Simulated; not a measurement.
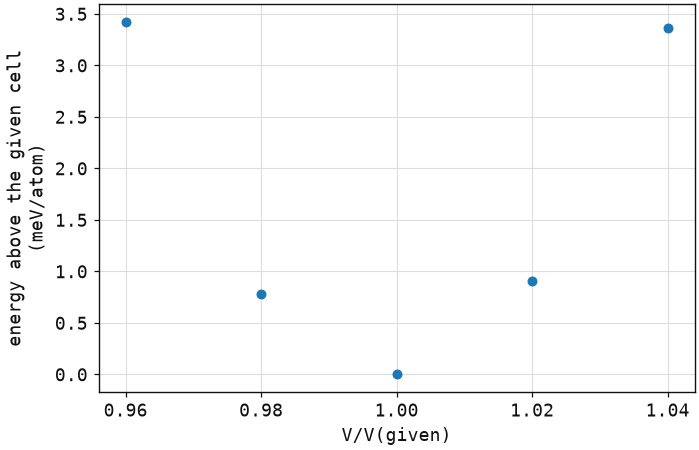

The picture above shows the energy above the given cell against V/V(given).

How it was computed, with an electronic-structure code: plane-wave density functional theory, PAW datasets, Gaussian smearing 0.05 eV: equation of state, the given zero-pressure cell scaled in volume with shape and atoms relaxed (as far as symmetry leaves them free). Level: revPBE with D3(BJ), no spin polarisation. The state reached is without moments.

**For which of these solids was it computed?**
A. Li₂S, Fm-3m (No. 225), 13.9 Å³/atom
B. NbAs₂, C2/m (No. 12), 17.2 Å³/atom
C. PbS, Fm-3m (No. 225), 25.9 Å³/atom

A, Li₂S: energy above the given cell from 0.00 meV/atom to 3.42 meV/atom. The others give: PbS, energy above the given cell from 0.00 meV/atom to 7.89 meV/atom; NbAs₂, energy above the given cell from 0.00 meV/atom to 13.21 meV/atom.

For PbS, limits of the calculation: a gap on the mesh alone may be smaller or close between its points; no spin-orbit coupling, which matters for these elements.

Timing: 15 of the runs behind this (inputs of 2 to 6 atoms) took 0.39 to 28 s of wall time each (median 0.6 s), on 4 threads of Arm Neoverse V1 or Arm Neoverse V2. The hosts were shared, so the times are rough. The program was a development build.
